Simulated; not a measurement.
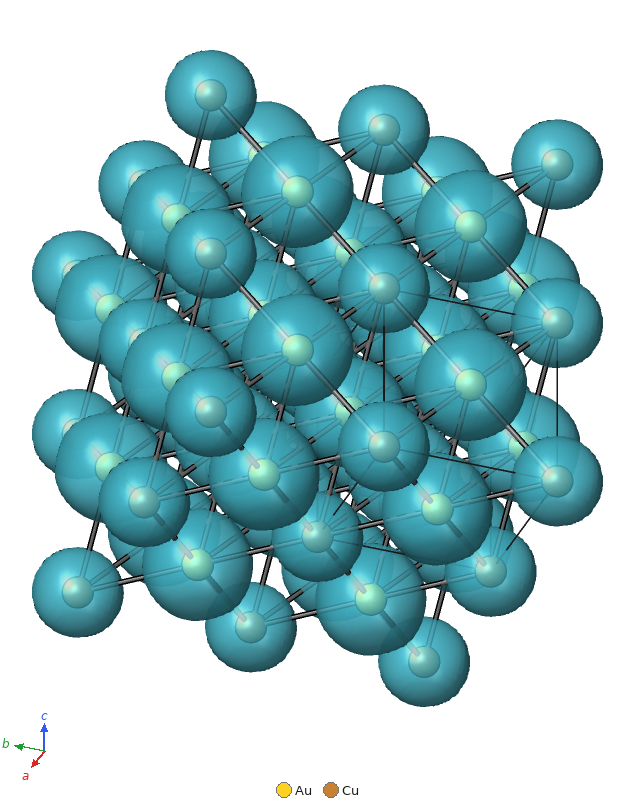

*CuAu₃. Isosurface of the valence charge density (pseudo) at 0.4 e/Å³ (cyan), seen at an oblique angle. Sticks mark near contacts.*

Space group Pm-3m.

The calculation used Kohn-Sham DFT of a periodic cell, PBEsol0, built-in PAW.

In a PAW calculation such maps are meaningful between the atoms, not at the nuclei.

How is the density connected at this value?

At this value the density breaks into separate islands; it holds about 90 % of the electrons treated as valence (semicore included). It bridges none of the near contacts. It is pinched off along the sampled Au–Au (2.81 Å) and Cu–Au (2.81 Å) contacts. On the grid the lowest density along these lines, outside the cores, is 0.32 e/Å³ (Au–Au, 2.81 Å) and 0.22 e/Å³ (Cu–Au, 2.81 Å).

The PBEsol0 single point behind this (4 atoms in its input) took 48 s of wall time on one NVIDIA H100 GPU, with 2 threads of AMD EPYC 7R13 (Zen 3). The host was shared with other jobs. The program was a development build.
